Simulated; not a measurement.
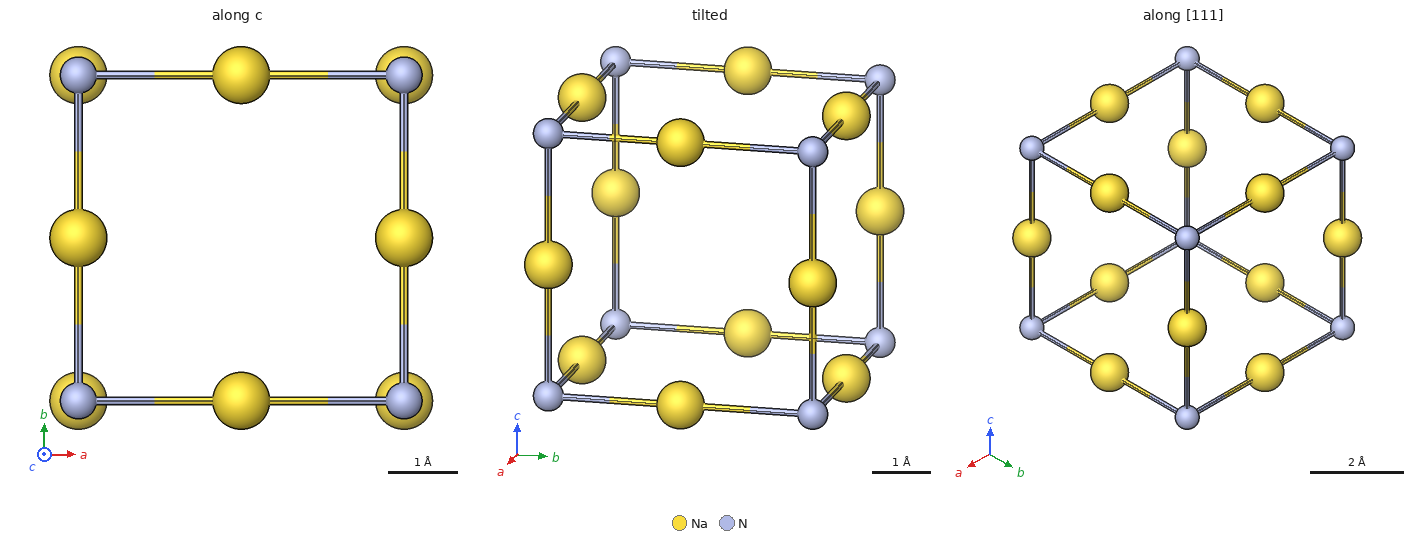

A ball-and-stick picture of a crystal structure, seen along the c axis, slightly off an axis and along [111]. The lines enclose the conventional unit cell; boundary atoms appear with their images.

### Which compound is drawn?

Na$_{3}$N. The cell holds 3 Na, 1 N, counting shared atoms by their share.

### Which prototype does it follow?

ReO₃ type.

### What lies around Na?

Each Na has two N in a linear arrangement at about 2.4 Å.

The cell started as a structure listed in the Materials Project. Earlier steps of the study may have refined or changed the cell and positions. It was run through an electronic-structure code as a DFT input.

Cost: the PBE single point behind this (4 atoms in its input) took 7.1 s of wall time on one thread (processor not recorded). The program was a development build.
